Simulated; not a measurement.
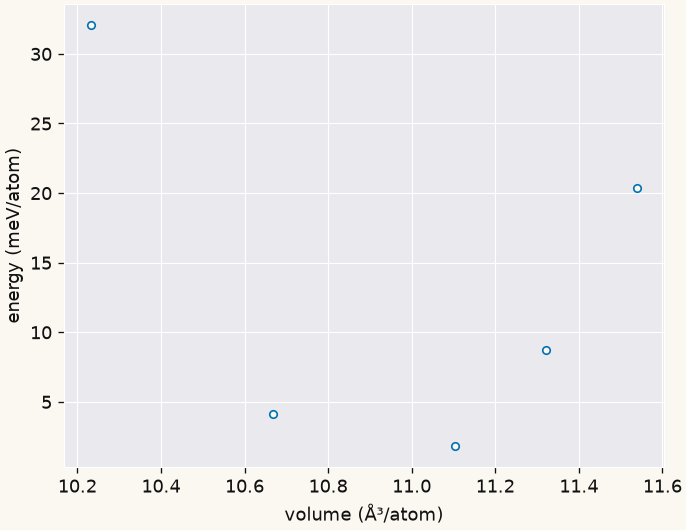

The picture above shows the energy against volume for Co, space group P-3m1 (No. 164).

Cell as given: a = 2.487 Å, b = 2.487 Å, c = 4.063 Å, α = 90.00°, β = 90.00°, γ = 120.00°; 2 atoms.

How it was computed, with an electronic-structure code: plane-wave DFT, collinear spins; energies at scaled volumes of the given cell, shape and fractions fixed, counted from the fit's minimum, third-order Birch-Murnaghan fit. Level: PBE, collinear spin.

- k mesh: 12×12×7
- occupations: Fermi–Dirac
- smearing width: 0.05 eV
- potentials: built-in PAW
- wave cutoff: 420 eV
- density cutoff: 1680 eV

The points at volume 10.45 Å³/atom and 10.89 Å³/atom are left out of the plot. What values does the calculation give there?

| volume (Å³/atom) | energy (meV/atom) |
| --- | --- |
| 10.45 | 14.55 |
| 10.89 | 0.10 |

Limits of the calculation: shape and atomic fractions are frozen while scaling, which makes layered, chain and framework solids too stiff.

The PBE equation of state behind this (2 atoms in its input) took 61 s of wall time on 2 threads of Intel Xeon at 2.7 GHz. The host was shared with other jobs. The program was a development build.
